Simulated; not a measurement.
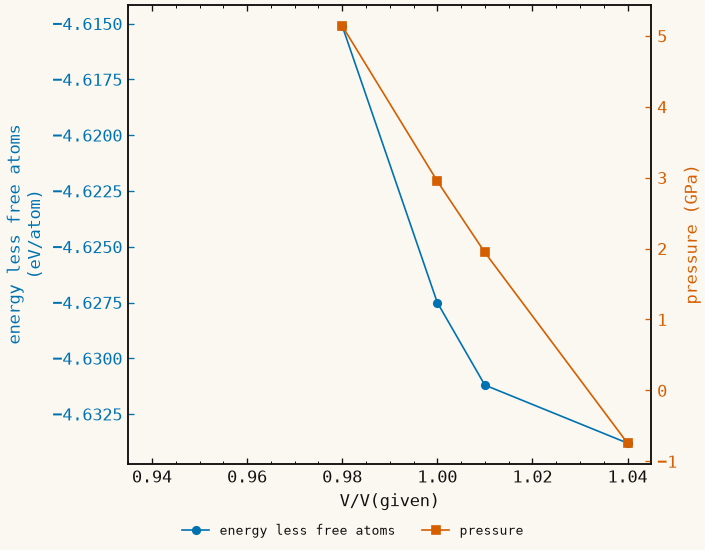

Plotted: energy less free atoms and pressure against V/V(given) for Sb₂Au, space group Fm-3m (No. 225).

The given structure:
```
CELL_PARAMETERS angstrom
0.00000 3.32800 3.32800
3.32800 0.00000 3.32800
3.32800 3.32800 0.00000
ATOMIC_POSITIONS crystal
Sb 0.25000 0.25000 0.25000
Sb 0.75000 0.75000 0.75000
Au 0.00000 0.00000 0.00000
```

Computed with an electronic-structure code: periodic Kohn-Sham DFT of a crystal at fixed atoms, scaled to the stated factor times the given cell; pressure positive in compression, energy less spherical unpolarised free atoms. Level: LDA, no spin-orbit coupling.

- method: all-electron LAPW
- relativity: scalar
- k mesh: 9×9×9
- occupations: Fermi–Dirac
- smearing width: 0.08 eV
- basis error target: 1 (meV/atom)
- nucleus: Gaussian

V(given) is 24.57 Å³/atom.

The point at V/V(given) 0.94 is left out of the plot. What does the calculation give there?

| V/V(given) | energy less free atoms (eV/atom) | pressure (GPa) |
| --- | --- | --- |
| 0.94 | −4.5683 | 10.3 |

Keep in mind: no spin-orbit coupling on heavy atoms.

Run times: 5 timed runs behind this (inputs of 3 atoms) needed 42 to 94 s of wall time each (median 42 s), on one thread of Arm Neoverse V2. Launch command: `dft run input.yaml --threads 1 --pin off --max-ram 4096MiB --backend cpu --events-out ev --progress --plain --runs-dir out`. The hosts were shared with other jobs. The program was a development build.
